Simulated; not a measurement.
TiO: geometry relaxation

TiO (P6₃/mmc, 4 atoms in the cell), computed with DFT r2SCAN, scalar-relativistic, plane waves, PAW, no spin polarisation.

The structure derives from a Materials Project entry. It belongs to a series of runs on one base structure; here: volume × 1.03, shape and atoms relaxed. Figures and captions count atoms from 1; the log counts them from 0 in places.

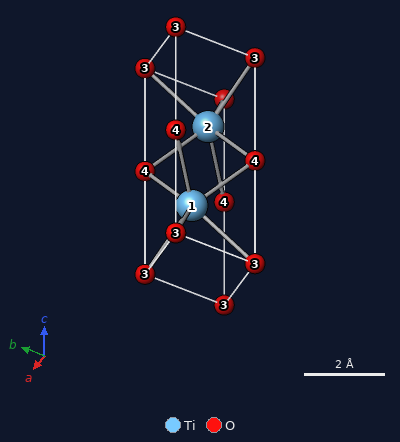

Fig. 1: The structure as given in the input (ball-and-stick view of the cell of the calculation, seen at an oblique angle; atoms are numbered from 1 in the order of the input). Near neighbours in the crystal (not all of them lie inside the picture): Ti has 6 O at 2.16 Å and 6 Ti at 2.85 Å; O has 6 Ti at 2.16 Å.

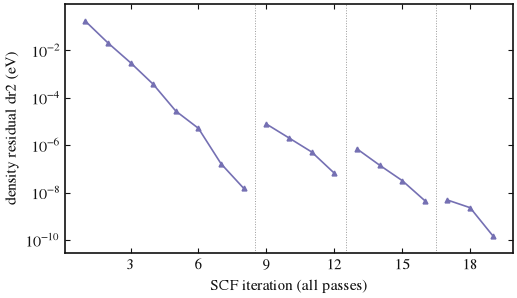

Fig. 2: Convergence of the self-consistent field: density residual dr2 against the SCF iteration. The dotted lines part the SCF passes of the relaxation: geometry steps, rejected trials and re-solves on a re-selected basis. The passes take 8, 4, 4 and 3 iterations.

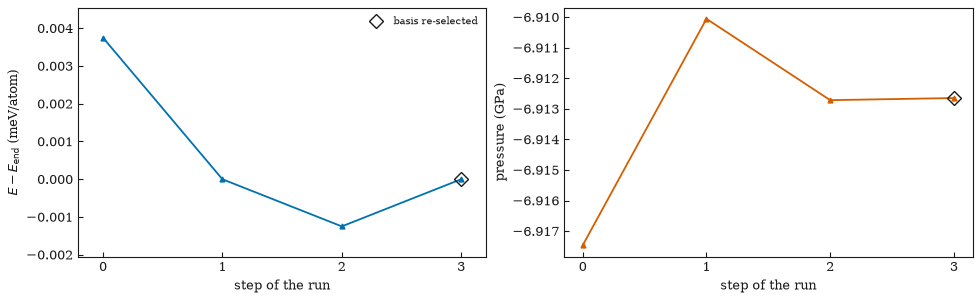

Fig. 3: Progress of the relaxation, step by step (the first geometry is step 0 here and step 1 in the log). The atoms keep their places relative to the cell (all moves are under 0.005 Å). The space group stays P6_3/mmc (No. 194). After 2 geometry steps the energy has fallen by next to nothing (0.0 meV per atom). All forces vanish by symmetry, so only the cell relaxes. Pressure: −6.92 GPa at the start and −6.91 GPa at the end. A last SCF at the same geometry on a re-selected plane-wave basis shifts the energy by +0.0 meV per atom. (Atoms are counted from 1 in the order of the input.)

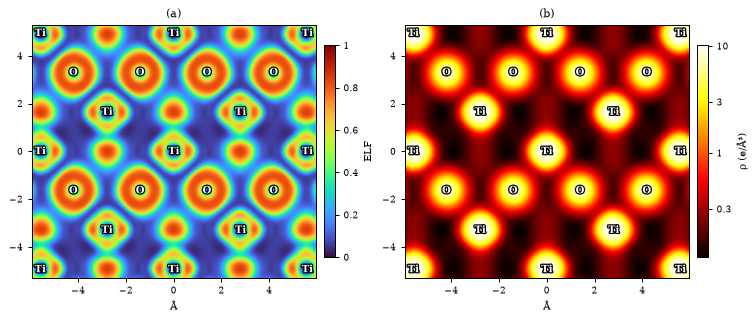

Fig. 4: (a) ELF; (b) valence charge density (pseudo) on the (110) plane of the conventional cell. The plane passes through Ti and O nuclei. Ti–O (2.16 Å): ρ at the midpoint is about 0.39 e/Å³; the ELF is about 0.10 at the midpoint (a polar contact without a shared pair, in a metal). Away from the nuclei the density in this plane falls to 0.11 e/Å³ at its lowest. The strong features right at Ti lie inside the PAW spheres (semicore, d or f shells) and say nothing about bonding. In a PAW calculation such maps are meaningful between the atoms, not at the nuclei.

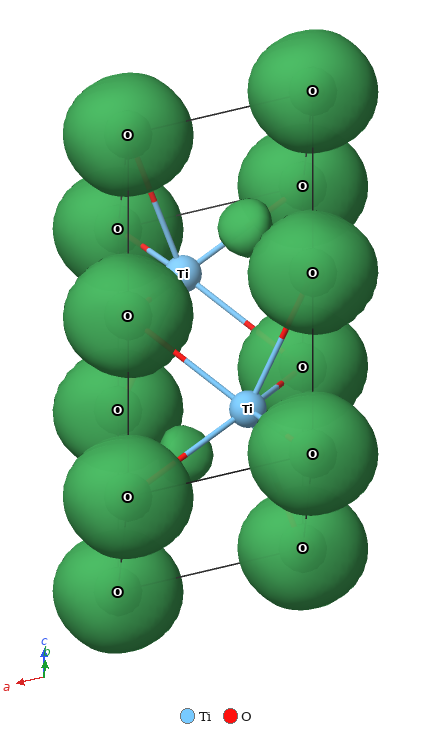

Fig. 5: Isosurface of the electron localisation function at 0.65 (green), seen at an oblique angle. Only the valence region is drawn (cores and ρ < 0.01 e/Å³ removed). Sticks mark near contacts. The outline is the cell set on symmetry axes. Along the contacts the grid gives the following. Ti–O (2.16 Å): the ELF is about 0.10 at the midpoint; no shared pair; the contact is polar. Ti–Ti (2.86 Å): the ELF is about 0.20 at the midpoint; no localised pair between them.

The input and output of the run follow.

Input:
```yaml
crystal:
  lattice:
    - [2.854318003, 0.0, 0.0]
    - [-1.4271590015, 2.471911901, 0.0]
    - [0.0, 0.0, 5.5960140837]
  atoms:
    - { symbol: Ti, position: [0.3333333333, 0.6666666667, 0.25] }
    - { symbol: Ti, position: [0.6666666667, 0.3333333333, 0.75] }
    - { symbol: O, position: [0.0, 0.0, 0.0] }
    - { symbol: O, position: [0.0, 0.0, 0.5] }
basis:
  ecutwfc: 500
kpoints:
  mp_grid: { grid: [18, 18, 8] }
hamiltonian:
  xc: r2scan
scf:
  occupations: { method: gaussian, width: 0.1 }
output:
  forces: true
  stress: true
  eigenvalues: true
  write_density: true
  write_potential: true
  elf: true
  volumetric_format: npy
relax:
  adjacent_minimum: "off"
  f_tol: 0.01
  max_steps: 30
  cell: { stress_tol: 0.1, fix: [volume] }
```

Command:
```bash
dft run input.yaml --threads 1 --pin off --max-ram 2560MiB --backend cpu --events-out ev --progress --plain --runs-dir out
```

The program's output:
```
Engine: dft, x86_64-unknown-linux-gnu
Pseudopotentials: kind: paw
Pseudopotential: Ti, paw, valence charge 12, recommended cutoff 500 eV (meta_gga), Ti.paw
Pseudopotential: O, paw, valence charge 6, recommended cutoff 500 eV (meta_gga), O.paw
Functional definition: r2SCAN
  parameter k0 = 0.174
  parameter k1 = 0.065
  parameter a1 = 4.9479
  exchange = r2scan_x(k0 = k0, k1 = k1, a1 = a1)
  correlation = r2scan_c
Crystal: 4 atoms, lattice volume = 39.483 Å³
Basis set: ecut = 500 eV, 1005 PW (Γ), exchange–correlation on 96×96×180 points (64 copies of the dense FFT grid, shifted against one another)
Bands: 22, of which v1, the nominal top of the filled ones, is band 18 counted from 1 (17 counted from 0)
Symmetry: 24 space group operations
Space group: P63/mmc (ITA 194), of the structure as read, at distance tolerance 3.4e-5 Å
k-points: 185 of 2592
Non-local potential: Ti, projectors of the file, l = 0: 3, l = 1: 2, l = 2: 3, l = 3: 1
Non-local potential: O, projectors of the file, l = 0: 2, l = 1: 2, l = 2: 1
PAW form: soft (Blöchl's): semilocal exchange-correlation on the pseudo side does not see the compensation charge
PAW frozen core: Ti, regenerated for the run's functional (the file was generated under x = pbe(κ = 0.804, μ = 0.2195149727645171), c = pbe(β = 0.06672455060314922))
PAW frozen core: O, regenerated for the run's functional (the file was generated under x = pbe(κ = 0.804, μ = 0.2195149727645171), c = pbe(β = 0.06672455060314922))
PAW one-centre angular grid: Ti, 590 points (default); XC on 160 Gauss nodes
PAW one-centre angular grid: O, 302 points (default); XC on 160 Gauss nodes
Initial density: superposition of atomic densities (neutral atoms: chi_scale 0, normalization atom), corrected by the library's trained network
Initial wavefunctions: pseudopotential atomic-orbital guess
Functional: x = r2scan, c = r2scan; τ floored in thin density (d = 2e-4 eV/Å³)
SCF iter   1: F=—  HF=-6151.227506 eV  |F-HF|=—  |Δ(HF+E_count)|=         —  Δρ=2.39e-2  dr2=1.72e-1  dr2_τ=1.94e-1  ethr=1.77e-3  ⟨swp⟩=4.6  Hψ=17448  notcnv=0
preconditioner: auto → Kerker (q_TF=auto, 2.687 Å⁻¹)  [metal: Δε(μ)=0.063 eV  Ē_g=10.884 eV  σ=0.100 eV  W_gap=0.33  n_scr=10 (ndim 8)  ℏωp=26.4 eV  f_vac=0.000  D(μ)=0.32/eV (n_scr^D=2)]
SCF iter   2: F=—  HF=-6151.470060 eV  |F-HF|=—  |Δ(HF+E_count)|=   2.43e-1  Δρ=1.09e-2  dr2=2.07e-2  dr2_τ=3.33e-3  ethr=4.77e-4  ⟨swp⟩=2.0  Hψ=8158  notcnv=0
SCF iter   3: F=—  HF=-6151.476840 eV  |F-HF|=—  |Δ(HF+E_count)|=   6.78e-3  Δρ=4.64e-3  dr2=3.01e-3  dr2_τ=4.07e-4  ethr=5.75e-5  ⟨swp⟩=2.2  Hψ=5485  notcnv=0
SCF iter   4: F=—  HF=-6151.479308 eV  |F-HF|=—  |Δ(HF+E_count)|=   2.47e-3  Δρ=1.11e-3  dr2=3.72e-4  dr2_τ=3.20e-5  ethr=8.37e-6  ⟨swp⟩=2.0  Hψ=5627  notcnv=0
SCF iter   5: F=—  HF=-6151.479356 eV  |F-HF|=—  |Δ(HF+E_count)|=   4.79e-5  Δρ=2.96e-4  dr2=2.74e-5  dr2_τ=4.30e-6  ethr=1.03e-6  ⟨swp⟩=2.0  Hψ=5922  notcnv=0
SCF iter   6: F=—  HF=-6151.479362 eV  |F-HF|=—  |Δ(HF+E_count)|=   6.03e-6  Δρ=1.14e-4  dr2=5.11e-6  dr2_τ=1.77e-7  ethr=7.61e-8  ⟨swp⟩=2.0  Hψ=5584  notcnv=0
SCF iter   7: F=—  HF=-6151.479362 eV  |F-HF|=—  |Δ(HF+E_count)|=   4.60e-7  Δρ=1.96e-5  dr2=1.63e-7  dr2_τ=3.99e-9  ethr=1.42e-8  ⟨swp⟩=2.0  Hψ=5562  notcnv=0
SCF iter   8: F=-6151.479362 eV  HF=-6151.479362 eV  |F-HF|=7.22e-9  |Δ(HF+E_count)|=   2.02e-8  Δρ=5.78e-6  dr2=1.50e-8  dr2_τ=6.55e-10  ethr=2.78e-10  ⟨swp⟩=7.7  Hψ=22571  notcnv=0
SCF 1 converged in 8 iterations: F = -6151.479362 eV  dr2 = 1.50e-8
  greatest PAW one-centre occupation: 1.003 electrons in one spin orbital (limit 2), on the Ti atom at site 1 (counted from 0), in its partial waves of l = 1
relax step   1: F+E_penalty+E_count = -6151.47936164 eV  Δ(F+E_penalty+E_count) = +0.000e0 eV  max|allowed force component| = 2.082e-17 eV/Å  Δτ_max = 0.0000 Å  P = -6.917 GPa  Ω = 39.483 Å³  fix = [volume]  reactions: volume -6.917 GPa  (8 SCF iters, dr2 threshold 1.00e-7 eV, accepted)
Initial density: handed on by an earlier stage of this run
Initial wavefunctions: those handed on with the density
iter 1 solved again at ethr=2.03e-8 eV; its pass at ethr=3.10e-3 eV (dr2=7.32e-6 eV) is discarded
SCF iter   1: F=—  HF=-6151.479362 eV  |F-HF|=—  |Δ(HF+E_count)|=         —  Δρ=1.71e-4  dr2=7.76e-6  dr2_τ=2.53e-5  ethr=2.03e-8  ⟨swp⟩=2.3  Hψ=24058  notcnv=0
preconditioner: auto → Kerker (q_TF=auto, 2.687 Å⁻¹)  [metal: Δε(μ)=0.063 eV  Ē_g=10.579 eV  σ=0.100 eV  W_gap=0.32  n_scr=10 (ndim 8)  ℏωp=26.4 eV  f_vac=0.000  D(μ)=0.30/eV (n_scr^D=2)]
SCF iter   2: F=—  HF=-6151.479377 eV  |F-HF|=—  |Δ(HF+E_count)|=   1.45e-5  Δρ=8.68e-5  dr2=2.01e-6  dr2_τ=1.69e-7  ethr=2.03e-8  ⟨swp⟩=2.0  Hψ=7036  notcnv=0
SCF iter   3: F=—  HF=-6151.479377 eV  |F-HF|=—  |Δ(HF+E_count)|=   4.61e-7  Δρ=3.94e-5  dr2=5.15e-7  dr2_τ=6.04e-8  ethr=5.59e-9  ⟨swp⟩=2.1  Hψ=5343  notcnv=0
SCF iter   4: F=-6151.479377 eV  HF=-6151.479377 eV  |F-HF|=4.77e-9  |Δ(HF+E_count)|=   1.15e-8  Δρ=1.16e-5  dr2=6.55e-8  dr2_τ=4.26e-9  ethr=2.35e-10  ⟨swp⟩=5.8  Hψ=23763  notcnv=0
SCF 2 converged in 4 iterations: F = -6151.479377 eV  dr2 = 6.55e-8
relax step   2: F+E_penalty+E_count = -6151.47937722 eV  Δ(F+E_penalty+E_count) = -1.557e-5 eV  max|allowed force component| = 9.946e-17 eV/Å  Δτ_max = 0.0000 Å  P = -6.910 GPa  Ω = 39.483 Å³  energy of the carried Pulay correction = +2.986e-6 eV  fix = [volume]  reactions: volume -6.910 GPa  (4 SCF iters, dr2 threshold 8.47e-8 eV, accepted)
iter 1 solved again at ethr=1.79e-9 eV; its pass at ethr=3.10e-3 eV (dr2=6.45e-7 eV) is discarded
SCF iter   1: F=—  HF=-6151.479380 eV  |F-HF|=—  |Δ(HF+E_count)|=         —  Δρ=5.72e-5  dr2=6.97e-7  dr2_τ=3.26e-6  ethr=1.79e-9  ⟨swp⟩=2.6  Hψ=24154  notcnv=0
preconditioner: auto → Kerker (q_TF=auto, 2.687 Å⁻¹)  [metal: Δε(μ)=0.063 eV  Ē_g=10.578 eV  σ=0.100 eV  W_gap=0.32  n_scr=10 (ndim 8)  ℏωp=26.4 eV  f_vac=0.000  D(μ)=0.29/eV (n_scr^D=2)]
SCF iter   2: F=—  HF=-6151.479382 eV  |F-HF|=—  |Δ(HF+E_count)|=   2.10e-6  Δρ=2.79e-5  dr2=1.43e-7  dr2_τ=2.05e-8  ethr=1.79e-9  ⟨swp⟩=2.0  Hψ=7046  notcnv=0
SCF iter   3: F=—  HF=-6151.479382 eV  |F-HF|=—  |Δ(HF+E_count)|=   5.78e-8  Δρ=1.12e-5  dr2=3.19e-8  dr2_τ=4.87e-9  ethr=3.98e-10  ⟨swp⟩=2.1  Hψ=5686  notcnv=0
SCF iter   4: F=-6151.479382 eV  HF=-6151.479382 eV  |F-HF|=2.55e-10  |Δ(HF+E_count)|=   5.56e-9  Δρ=3.40e-6  dr2=4.53e-9  dr2_τ=2.80e-10  ethr=7.19e-11  ⟨swp⟩=6.6  Hψ=20245  notcnv=0
SCF 3 converged in 4 iterations: F = -6151.479382 eV  dr2 = 4.53e-9
relax step   3: F+E_penalty+E_count = -6151.47938172 eV  Δ(F+E_penalty+E_count) = -4.500e-6 eV  max|allowed force component| = 9.252e-17 eV/Å  Δτ_max = 0.0000 Å  P = -6.913 GPa  Ω = 39.483 Å³  energy of the carried Pulay correction = +1.923e-6 eV  fix = [volume]  reactions: volume -6.913 GPa  (4 SCF iters, dr2 threshold 2.59e-8 eV, accepted)
Initial wavefunctions: pseudopotential atomic-orbital guess (no wavefunctions were taken with the density)
iter 1 solved again at ethr=1.27e-8 eV; its pass at ethr=3.10e-3 eV (dr2=4.57e-6 eV) is discarded
SCF iter   1: F=—  HF=-6151.479378 eV  |F-HF|=—  |Δ(HF+E_count)|=         —  Δρ=3.74e-6  dr2=4.82e-9  dr2_τ=1.77e-9  ethr=1.27e-8  ⟨swp⟩=3.6  Hψ=27024  notcnv=0
SCF iter   2: F=—  HF=-6151.479377 eV  |F-HF|=—  |Δ(HF+E_count)|=   8.72e-7  Δρ=2.40e-6  dr2=2.29e-9  dr2_τ=1.34e-10  ethr=1.34e-11  ⟨swp⟩=2.3  Hψ=6549  notcnv=0
SCF iter   3: F=-6151.479377 eV  HF=-6151.479377 eV  |F-HF|=3.55e-11  |Δ(HF+E_count)|=  3.37e-10  Δρ=6.91e-7  dr2=1.51e-10  dr2_τ=2.34e-11  ethr=1.00e-12  ⟨swp⟩=4.2  Hψ=20066  notcnv=0
SCF 4 converged in 3 iterations: F = -6151.479377 eV  dr2 = 1.51e-10
relax step   4: F+E_penalty+E_count = -6151.47937666 eV  Δ(F+E_penalty+E_count) = +5.055e-6 eV  max|allowed force component| = 1.434e-16 eV/Å  Δτ_max = 0.0000 Å  P = -6.913 GPa  Ω = 39.483 Å³  fix = [volume]  reactions: volume -6.913 GPa  stress off target by 1.94e-5 GPa on what of the cell is left free  SCF on the basis re-selected at this cell (its energy is not comparable with the rows above)  (3 SCF iters)
basis re-selected at this cell: Δ(F+E_penalty+E_count) = +5.055e-6 eV, ΔP = +0.000 GPa vs the last step (what re-selecting the basis moved, of the pressure what is left beyond the Pulay correction that the steps carried, after the strain that the cell walked since its last selection, with what the two solves' SCF thresholds leave and, on support functions, any second-order correction that the steps lacked; it is no measure of the basis error at this ecutwfc). This SCF's stress stands 1.94e-5 GPa from its target on what of the cell is left free (relax.cell.stress_tol is 1.00e-1 GPa) and its largest allowed force component is 1.43e-16 eV/Å (relax.f_tol is 1.00e-2 eV/Å): within both
SCF converged after 3 iterations
Free energy (F): -6151.479377 eV
Harris-Foulkes:  -6151.479377 eV  (|F-HF|=3.55e-11)
Internal energy: -6151.477907 eV  (E = F + TS)
E sigma→0 (E₀):  -6151.478642 eV
Entropy (-TS):   -0.001470 eV (-0.367 meV/atom)
Fermi energy:    16.755310 eV
--- Per-component energies (eV) ---
  E_band       = -241.865138
  E_kinetic    = 904.836418
  E_local      = -1823.605462  (includes V_loc(G=0)·N_el)
  E_nonlocal   = 110.549222
  E_hartree    = 725.494241
  E_xc         = -335.900610
  E_vxc        = -480.817575  (∫ρ·V_xc dr)
  E_paw        = -2434.414886  (= ΣΔE_a)
  E_vpaw       = -435.295388  (= ΣTr[D̂ρ^β])
  E_aug_tail   = 0.002187  (compensation charges beyond the density's cutoff)
  E_vtau       = 31.476602  (kinetic-family band-sum trace: ∫τ·v_τ [+ j·A + Jᵃ·Aᵃ] dr)
  E_ewald      = -3297.868222
  E_core_change = -0.570796  (= ΣΔE_core)
  E_smearing   = -0.001470  (= −TS)
  E_closure    = 0.000000  (closes the sum)
  Σ components = -6151.479377   (vs F -6151.479377, Δ=0.00e0)
--- Forces (eV/Å), atoms counted from 1 ---
  atom   1  Ti     0.00000000    -0.00000000     0.00000000
  atom   2  Ti    -0.00000000     0.00000000    -0.00000000
  atom   3  O     -0.00000000     0.00000000    -0.00000000
  atom   4  O     -0.00000000     0.00000000     0.00000000
  max |Σ_I F_I| component: 2.78e-17 eV/Å
--- Stress (GPa, compression-positive) ---
       -6.912656       0.000000       0.000000
        0.000000      -6.912656       0.000000
        0.000000       0.000000      -6.912627
  P = ⅓ Tr σ = -6.9126 GPa (-69.126 kbar)
--- Band table (eV; the first three rows and the last of 185) ---
  k-point 0: bands = ["-43.4404", "-43.4004", "-19.0862", "-18.6275", "-18.2674", "-18.2674", "-18.2558", "-18.2558", "-6.3348", "-5.1033", "7.1154", "10.7175", "10.7175", "11.1748", "11.1856", "11.1856", "14.6683", "16.6843", "16.6843", "16.7320", "17.9530", "17.9530"]
  k-point 1: bands = ["-43.4389", "-43.4019", "-19.0696", "-18.6459", "-18.2669", "-18.2669", "-18.2562", "-18.2562", "-6.2908", "-5.1540", "7.2300", "10.7304", "10.7304", "10.9100", "11.1616", "11.1616", "14.8601", "16.6961", "16.7521", "16.7521", "17.9746", "17.9746"]
  k-point 2: bands = ["-43.4346", "-43.4063", "-19.0218", "-18.6977", "-18.2657", "-18.2657", "-18.2575", "-18.2575", "-6.1646", "-5.2962", "7.5634", "10.2777", "10.7688", "10.7688", "11.0964", "11.0964", "15.2810", "16.5850", "16.9424", "16.9424", "17.9717", "17.9717"]
  k-point 184: bands = ["-43.2961", "-43.2961", "-18.7904", "-18.7904", "-18.7681", "-18.7681", "-18.5958", "-18.5958", "-5.0848", "-5.0848", "8.2277", "8.2277", "9.3437", "9.3437", "9.5769", "9.5769", "16.3484", "16.3484", "18.2888", "18.2888", "18.8682", "18.8682"]
--- Relaxed structure (3 steps of the walk, 3 accepted, 1 SCFs on fresh bases) ---
  F+E_penalty+E_count = -6151.47937666 eV   max|allowed force component| = 1.434e-16 eV/Å   (the final SCF, on the basis selected at the relaxed cell)
  cell:  # Å, volume = 39.4834 Å³
    - [2.8550774341687855, -1.0762509190377816e-34, 7.264693703505027e-34]
    - [-1.4275387170843927, 2.4725695877618614, -1.216641229507556e-20]
    - [1.4242746686419656e-33, -2.754281595664261e-20, 5.593037476125277]
  atoms:
    - { symbol: Ti, position: [0.3333333333333333, 0.6666666666666667, 0.24999999999999997] }
    - { symbol: Ti, position: [0.6666666666666666, 0.3333333333333333, 0.75] }
    - { symbol: O, position: [-1.3897210393811327e-35, -6.13764339588244e-36, -2.547303296110843e-51] }
    - { symbol: O, position: [-1.4294011305999016e-35, -6.018531076210112e-36, 0.49999999999999994] }
```

Trajectory as extended XYZ (Å, eV, eV/Å), 4 frames, from step=1 to step=4:
```
4
Lattice="2.8543 0.0000 0.0000 -1.4272 2.4719 0.0000 0.0000 0.0000 5.5960" Properties=species:S:1:pos:R:3:forces:R:3 step=1 energy=-6151.47936 pressure_GPa=-6.92
Ti    0.0000    1.6479    1.3990    0.0000   0.0000   0.0000
Ti    1.4272    0.8240    4.1970    0.0000   0.0000   0.0000
O     0.0000    0.0000    0.0000    0.0000   0.0000   0.0000
O     0.0000    0.0000    2.7980    0.0000   0.0000   0.0000
4
Lattice="2.8555 0.0000 0.0000 -1.4277 2.4729 0.0000 0.0000 0.0000 5.5914" Properties=species:S:1:pos:R:3:forces:R:3 step=2 energy=-6151.47938 pressure_GPa=-6.91
Ti    0.0000    1.6486    1.3978    0.0000   0.0000   0.0000
Ti    1.4277    0.8243    4.1935    0.0000   0.0000   0.0000
O     0.0000    0.0000    0.0000    0.0000   0.0000   0.0000
O     0.0000    0.0000    2.7957    0.0000   0.0000   0.0000
4
Lattice="2.8551 0.0000 0.0000 -1.4275 2.4726 0.0000 0.0000 0.0000 5.5930" Properties=species:S:1:pos:R:3:forces:R:3 step=3 energy=-6151.47938 pressure_GPa=-6.91
Ti    0.0000    1.6484    1.3983    0.0000   0.0000   0.0000
Ti    1.4275    0.8242    4.1948    0.0000   0.0000   0.0000
O     0.0000    0.0000    0.0000    0.0000   0.0000   0.0000
O     0.0000    0.0000    2.7965    0.0000   0.0000   0.0000
4
Lattice="2.8551 0.0000 0.0000 -1.4275 2.4726 0.0000 0.0000 0.0000 5.5930" Properties=species:S:1:pos:R:3:forces:R:3 step=4 energy=-6151.47938 pressure_GPa=-6.91
Ti    0.0000    1.6484    1.3983    0.0000   0.0000   0.0000
Ti    1.4275    0.8242    4.1948    0.0000   0.0000   0.0000
O     0.0000    0.0000    0.0000    0.0000   0.0000   0.0000
O     0.0000    0.0000    2.7965    0.0000   0.0000   0.0000
```

Summary:

| quantity | value |
| --- | --- |
| outcome | converged |
| space group (tolerance 0.01 Å) | P6₃/mmc (194) |
| electrons treated | 36 |
| free energy | −6151.4794 eV |
| Fermi energy | 16.755 eV |
| gap on the k-point mesh | none (metallic) |
| pressure | −6.91 GPa |
| final volume | 39.48 Å³ |
| largest force (length of the vector) at the end | under 0.001 eV/Å |
| final cell | a = 2.855 Å, b = 2.855 Å, c = 5.593 Å, α = 90.00°, β = 90.00°, γ = 120.00° |
| hardware | 1 thread of Intel Xeon @ 2.50GHz (Skylake/Cascade Lake), 189 GiB of memory available, shared host |
| wall time | 4 min (CPU time 2.2 min; the host was busy) |
| peak memory | 0.6 GiB |

The cell is under a tension of 6.9 GPa at this level, so it is not at its volume of zero pressure.
